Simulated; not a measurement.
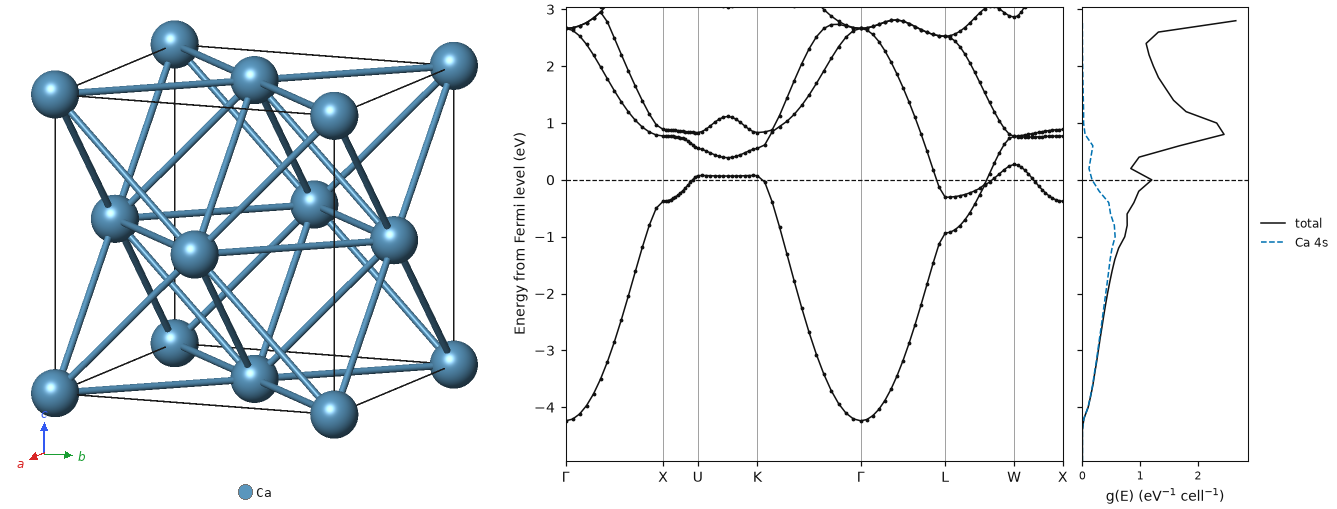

Band structure and density of states of Ca, space group Fm-3m (No. 225), 1 atom in the cell, beside the structure. Computed with an electronic-structure code: DFT, r2SCAN, PAW with the program's default frozen-core files, scalar-relativistic, no spin polarisation, 13×13×13 k mesh, 500 eV cutoff. Energies are counted from the Fermi level. The path runs straight from each named point to the next. The partial curves are projected on Löwdin-orthogonalised atomic shells; they sum to less than the total at higher energies, where shells without a projector contribute.

A metal: 2 bands cross the Fermi level along this path. The last band that the electron count would fill rises to 0.27 eV above the Fermi level at W, leaving holes there, and the next band dips to 0.31 eV below it at L, holding electrons: an overlap of 0.58 eV. The density of states at the Fermi level is about 1 per eV and cell (mean within 0.25 eV).

The run behind this took 8.1 s of wall time on one thread of Intel Xeon 6975P-C (Granite Rapids), with a peak memory of 0.49 GiB. The host was shared, and the program was a development build.
